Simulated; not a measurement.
# Single-point calculation, with input and output: Al$_{6}$P$_{6}$H (charge +1)

The run: single-point calculation of Al$_{6}$P$_{6}$H (defect cell, 13 atoms in the cell, total charge +1). Method and program: DFT LDA, scalar-relativistic, plane waves, PAW, PAW set soft_1, no spin polarisation.

The structure derives from an entry of the Crystallography Open Database. Figures and captions count atoms from 1; the log counts them from 0 in places.

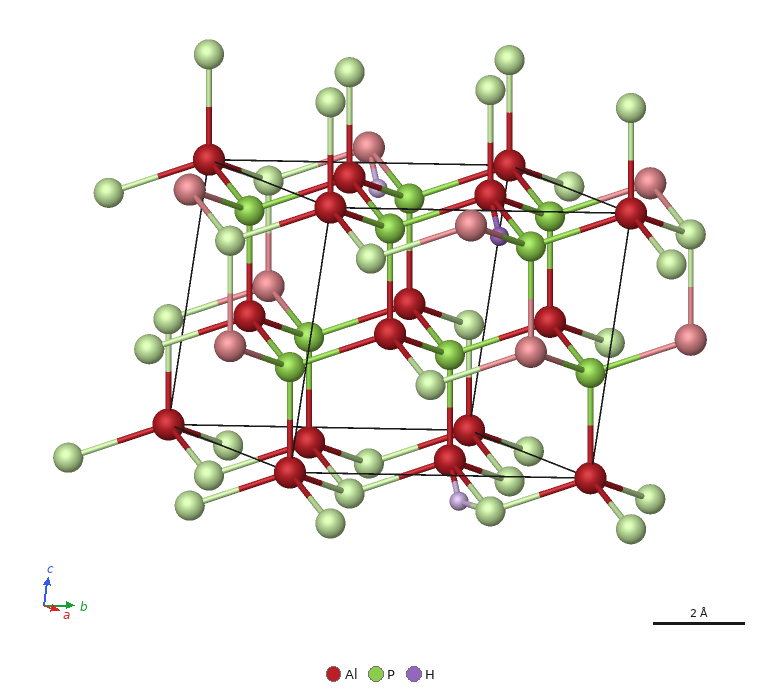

Fig. 1: The structure as given in the input (ball-and-stick view of the cell of the calculation, seen slightly off an axis; neighbours outside the cell are drawn fainter). Near neighbours in the crystal (not all of them lie inside the picture): Al has 1 H at 1.25 Å and 4 P at 2.35 Å; Al has 4 P at 2.35 Å; P has 4 Al at 2.35 Å; P has 4 Al at 2.35 Å and 1 H at 1.25 Å; H has 1 Al at 1.25 Å and 1 P at 1.25 Å.

Input file
```yaml
crystal:
  lattice:
    - [-5.4338979872, -2.7169489936, -2.7169489936]
    - [-2.7169489936, -5.4338979872, 2.7169489936]
    - [-5.4338979872, 2.7169489936, 2.7169489936]
  atoms:
    - { symbol: Al, position: [0.6666666667, 0.6666666667, 0.0] }
    - { symbol: Al, position: [0.3333333333, 0.3333333333, 0.0] }
    - { symbol: Al, position: [0.0, 0.0, 0.0] }
    - { symbol: Al, position: [0.8333333333, 0.3333333333, 0.5] }
    - { symbol: Al, position: [0.5, 0.0, 0.5] }
    - { symbol: Al, position: [0.1666666667, 0.6666666667, 0.5] }
    - { symbol: P, position: [0.5416666667, 0.6666666667, 0.375] }
    - { symbol: P, position: [0.2083333333, 0.3333333333, 0.375] }
    - { symbol: P, position: [0.875, 0.0, 0.375] }
    - { symbol: P, position: [0.7083333333, 0.3333333333, 0.875] }
    - { symbol: P, position: [0.375, 0.0, 0.875] }
    - { symbol: P, position: [0.0416666667, 0.6666666667, 0.875] }
    - { symbol: H, position: [-0.1273190503, 0.6296296296, 0.8819458563] }
total_charge: 1
basis:
  ecutwfc: 420
kpoints:
  mp_grid: { grid: [4, 4, 4] }
hamiltonian:
  xc: lda
  pseudopotentials: { kind: paw, paw: { folder: soft_1 } }
scf:
  occupations: { method: gaussian, width: 0.05 }
output:
  forces: true
  stress: true
  eigenvalues: true
  write_density: true
  write_potential: true
  elf: true
  volumetric_format: npy
```

Hardware: 4 threads of Arm Neoverse N1, 98 GiB of memory available, shared host.

Run as:
```bash
dft run input.yaml --threads 4 --pin off --max-ram 8192MiB --backend cpu --events-out ev --progress --plain --runs-dir out
```

What the program printed
```
Warning: [file] the record states the generating functional pbe (its physics header spells it `PBE`), which answers neither for hamiltonian.xc's functional nor for the lda family's — results may be inconsistent (PPs are generated against a specific XC)
Warning: [file] the record states the generating functional pbe (its physics header spells it `PBE`), which answers neither for hamiltonian.xc's functional nor for the lda family's — results may be inconsistent (PPs are generated against a specific XC)
Warning: [file] the record states the generating functional pbe (its physics header spells it `PBE`), which answers neither for hamiltonian.xc's functional nor for the lda family's — results may be inconsistent (PPs are generated against a specific XC)
Engine: dft, aarch64-unknown-linux-gnu
Pseudopotentials: kind: paw
Pseudopotential: Al, paw, valence charge 3, recommended cutoff 420 eV (normal), [file]
Pseudopotential: P, paw, valence charge 5, recommended cutoff 420 eV (normal), [file]
Pseudopotential: H, paw, valence charge 1, recommended cutoff 420 eV (normal), [file]
Functional definition: SPW92
  exchange = slater_x
  correlation = pw_c
Crystal: 13 atoms, lattice volume = 240.672 Å³
Basis set: ecut = 420 eV, 4671 PW (Γ)
Bands: 37, of which v1, the nominal top of the filled ones, is band 24 counted from 1 (23 counted from 0)
Symmetry: 1 space group operations
Space group: P1 (ITA 1), of the structure as read, at distance tolerance 6.2e-5 Å
k-points: 36 of 64 (time reversal used)
Non-local potential: Al, projectors of the file, l = 0: 2, l = 1: 2, l = 2: 1
Non-local potential: P, projectors of the file, l = 0: 2, l = 1: 2, l = 2: 1
Non-local potential: H, projectors of the file, l = 0: 2, l = 1: 1
PAW form: soft (Blöchl's): semilocal exchange-correlation on the pseudo side does not see the compensation charge
PAW frozen core: Al, regenerated for the run's functional, and the local potential with it (the file was generated under x = pbe(κ = 0.804, μ = 0.2195149727645171), c = pbe(β = 0.06672455060314922))
PAW frozen core: P, regenerated for the run's functional, and the local potential with it (the file was generated under x = pbe(κ = 0.804, μ = 0.2195149727645171), c = pbe(β = 0.06672455060314922))
PAW one-centre angular grid: Al, 110 points (default); XC on 64 Gauss nodes
PAW one-centre angular grid: P, 110 points (default); XC on 64 Gauss nodes
PAW one-centre angular grid: H, 110 points (default); XC on 64 Gauss nodes
Initial density: superposition of atomic densities (chi_scale 0.1, normalization cell, long waves kept (reshape's long-wave potential 0.01 eV rms))
Initial wavefunctions: pseudopotential atomic-orbital guess
Functional: x = slater, c = lda
SCF iter   1: F=—  HF=-7461.297991 eV  |F-HF|=—  |Δ(HF+E_count)|=         —  Δρ=5.63e-2  dr2=9.42e0  ethr=3.10e-3  ⟨swp⟩=11.2  Hψ=9351  notcnv=0  defer=19
preconditioner: auto → Resta (q_TF=auto, 2.085 Å⁻¹)  ε∞=4.3  [insulator: Δε(μ)=2.039 eV  Ē_g=9.117 eV  σ=0.050 eV  W_gap=1.00  n_scr=38 (ndim 8)  ℏωp=16.6 eV  f_vac=0.000  D(μ)=0.00/eV (n_scr^D=0)  ε∞_Penn≈4.3]
SCF iter   2: F=—  HF=-7458.578779 eV  |F-HF|=—  |Δ(HF+E_count)|=    2.72e0  Δρ=2.79e-2  dr2=2.01e0  ethr=3.10e-3  ⟨swp⟩=3.0  Hψ=2975  notcnv=0  defer=221
SCF iter   3: F=—  HF=-7457.894046 eV  |F-HF|=—  |Δ(HF+E_count)|=   6.85e-1  Δρ=4.19e-3  dr2=5.54e-2  ethr=3.10e-3  ⟨swp⟩=2.1  Hψ=2225  notcnv=0  defer=221
SCF iter   4: F=—  HF=-7457.885607 eV  |F-HF|=—  |Δ(HF+E_count)|=   8.44e-3  Δρ=9.02e-4  dr2=2.48e-3  ethr=1.15e-4  ⟨swp⟩=3.2  Hψ=2233  notcnv=0  defer=224
SCF iter   5: F=—  HF=-7457.886174 eV  |F-HF|=—  |Δ(HF+E_count)|=   5.66e-4  Δρ=2.66e-4  dr2=2.02e-4  ethr=5.16e-6  ⟨swp⟩=2.5  Hψ=1921  notcnv=0  defer=224
SCF iter   6: F=—  HF=-7457.886213 eV  |F-HF|=—  |Δ(HF+E_count)|=   3.98e-5  Δρ=5.00e-5  dr2=9.62e-6  ethr=4.21e-7  ⟨swp⟩=2.0  Hψ=1770  notcnv=0  defer=224
SCF iter   7: F=—  HF=-7457.886172 eV  |F-HF|=—  |Δ(HF+E_count)|=   4.12e-5  Δρ=1.14e-5  dr2=5.11e-7  ethr=2.00e-8  ⟨swp⟩=2.0  Hψ=1908  notcnv=0  defer=224
SCF iter   8: F=-7457.886172 eV  HF=-7457.886172 eV  |F-HF|=1.45e-8  |Δ(HF+E_count)|=   5.71e-8  Δρ=3.00e-6  dr2=3.84e-8  ethr=2.08e-10  ⟨swp⟩=23.9  Hψ=13983  notcnv=0
SCF 1 converged in 8 iterations: F = -7457.886172 eV  dr2 = 3.84e-8
  greatest PAW one-centre occupation: 0.779 electrons in one spin orbital (limit 2), on the P atom at site 11 (counted from 0), in its partial waves of l = 0
SCF converged after 8 iterations
Free energy (F): -7457.886172 eV
Harris-Foulkes:  -7457.886172 eV  (|F-HF|=1.45e-8)
Internal energy: -7457.886172 eV  (E = F + TS)
E sigma→0 (E₀):  -7457.886172 eV
Fermi energy:    5.711998 eV
--- Per-component energies (eV) ---
  E_band       = 13.013463
  E_kinetic    = 565.398676
  E_local      = -508.229808  (includes V_loc(G=0)·N_el)
  E_nonlocal   = 267.689242
  E_hartree    = 156.475922
  E_xc         = -662.159979
  E_vxc        = -550.436781  (∫ρ·V_xc dr)
  E_paw        = -5848.638640  (= ΣΔE_a)
  E_vpaw       = -74.358062  (= ΣTr[D̂ρ^β])
  E_aug_tail   = -0.001388  (compensation charges beyond the density's cutoff)
  E_ewald      = -1429.458606
  E_core_change = 1.038409  (= ΣΔE_core)
  E_smearing   = -0.000000  (= −TS)
  E_closure    = 0.000000  (closes the sum)
  E_deformation_potential = 12.403516  (in the stress; not in F)
  Σ components = -7457.886172   (vs F -7457.886172, Δ=0.00e0)
--- Forces (eV/Å), atoms counted from 1 ---
  atom   1  Al     3.52463554     6.08418868     8.45557110
  atom   2  Al    -0.49835735     0.73321542    -0.10373337
  atom   3  Al    -0.49147750    -0.15251975     0.99751432
  atom   4  Al     0.10946460    -0.14288195    -0.18913225
  atom   5  Al     0.11495404    -0.19266281    -0.14378410
  atom   6  Al     0.72046186    -0.59256411    -0.59325896
  atom   7  P     -0.21837773    -0.09265333    -0.10062838
  atom   8  P     -0.04227684    -0.00133987     0.13924454
  atom   9  P     -0.02717308     0.13917929    -0.02252815
  atom  10  P      0.06454221    -0.22018136    -0.05782832
  atom  11  P      0.09402787     0.01161182    -0.31851350
  atom  12  P     -4.62414479    -3.47946115    -2.54019559
  atom  13  H      1.27372642    -2.09396102    -5.52276094
  max |Σ_I F_I| component: 3.36e-5 eV/Å
--- Stress (GPa, compression-positive) ---
        5.318905       2.898056       2.766125
        2.898057       6.095823       3.859262
        2.766126       3.859262       7.983557
  P = ⅓ Tr σ = 6.4661 GPa (64.661 kbar)
--- Band table (eV; the first three rows and the last of 36) ---
  k-point 0: bands = ["-8.7422", "-5.8675", "-4.5875", "-4.3085", "-4.0575", "-3.9704", "-2.6687", "-0.6354", "-0.1279", "0.1912", "0.3101", "1.0677", "1.2299", "1.9822", "2.0134", "2.5273", "2.8276", "3.1593", "3.7391", "3.8967", "4.1651", "5.0604", "5.0686", "5.1638", "7.0541", "7.3850", "7.9518", "8.3205", "8.5069", "9.0208", "9.0466", "9.2131", "9.5395", "9.8333", "9.9417", "9.9648", "10.0840"]
  k-point 1: bands = ["-8.7276", "-5.7696", "-4.8770", "-4.3081", "-4.0697", "-3.9679", "-2.6448", "-0.1912", "-0.0461", "0.2713", "0.3261", "0.9943", "1.2633", "1.8188", "1.9776", "2.5857", "3.2092", "3.2940", "3.5697", "3.7607", "3.8819", "4.2286", "4.9878", "5.0465", "7.1439", "7.8578", "7.9340", "8.1723", "8.6761", "8.8615", "9.0142", "9.3919", "9.9656", "10.1593", "10.1715", "10.3552", "10.3681"]
  k-point 2: bands = ["-8.7127", "-5.5646", "-5.2498", "-4.3077", "-4.0823", "-3.9654", "-2.6058", "-0.2362", "0.1294", "0.3076", "0.6998", "1.3674", "1.4861", "1.8811", "1.9591", "1.9906", "3.0251", "3.3085", "3.3568", "3.4754", "3.6444", "4.2986", "4.9149", "4.9182", "7.2138", "8.1370", "8.1791", "8.3050", "8.3725", "8.6197", "8.9384", "9.5417", "10.0379", "10.3749", "10.4547", "10.6836", "10.9617"]
  k-point 35: bands = ["-8.6712", "-5.4047", "-5.0048", "-4.6728", "-4.6063", "-4.0350", "-2.3302", "-0.5906", "-0.2068", "0.5562", "0.9007", "1.4523", "1.9106", "2.3588", "2.6723", "2.9013", "3.0932", "3.3837", "3.4627", "3.8225", "3.8885", "4.0218", "4.3014", "4.3629", "6.2602", "6.9743", "7.6644", "8.0758", "8.2818", "8.5842", "8.7113", "9.2955", "9.5178", "9.7754", "9.8684", "9.8787", "9.9503"]
```

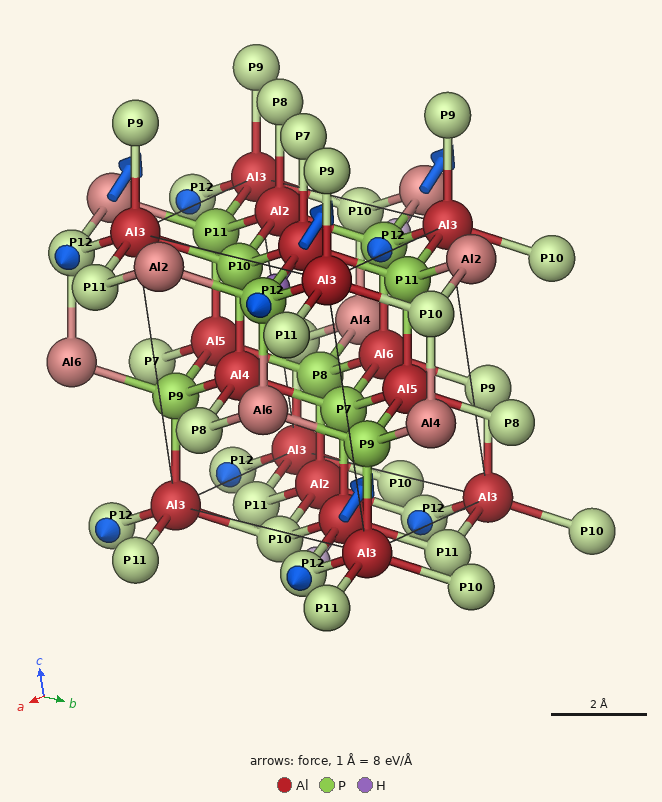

Fig. 2: Forces on the atoms as blue arrows (ball-and-stick view of the cell of the calculation, seen slightly off an axis; neighbours outside the cell are drawn fainter; atoms are numbered from 1 in the order of the input); the smallest are left out. The largest act on Al1 (11.00 eV/Å); P12 (6.32 eV/Å); H13 (6.04 eV/Å). The geometry is not a stationary point of this energy.

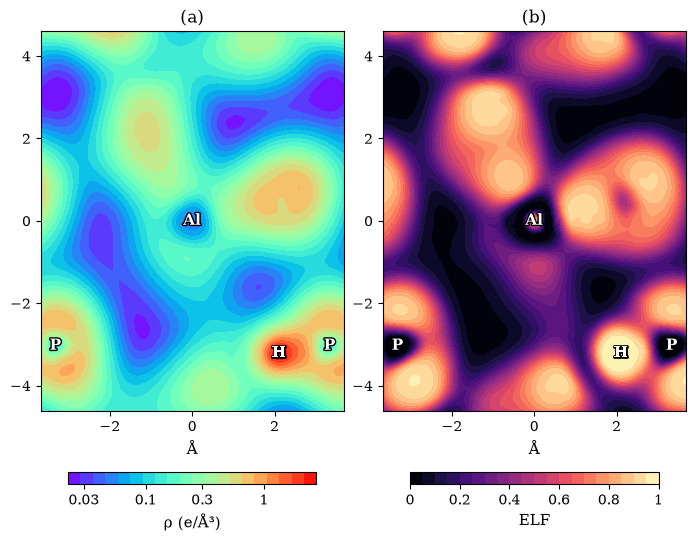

Fig. 3: (a) valence pseudo-density; (b) electron localisation function on the (011) plane of the calculation cell. P–H (1.25 Å): ρ at the midpoint is about 1.1 e/Å³; the ELF climbs to about 1 towards the hydrogen (a covalent bond by its length). Away from the nuclei the density in this plane falls to 0.02 e/Å³ at its lowest. In a PAW calculation such maps are meaningful between the atoms, not at the nuclei.

Summary

```tsv
quantity	value
outcome	converged
electrons treated	48
free energy	−7457.8862 eV
Fermi energy	5.712 eV
gap on the k-point mesh	1.10 eV
pressure	6.47 GPa
largest force (length of the vector)	10.997 eV/Å
wall time	17 s (CPU time 65 s)
peak memory	0.61 GiB
```

The program warns: the PAW datasets were made with another functional.
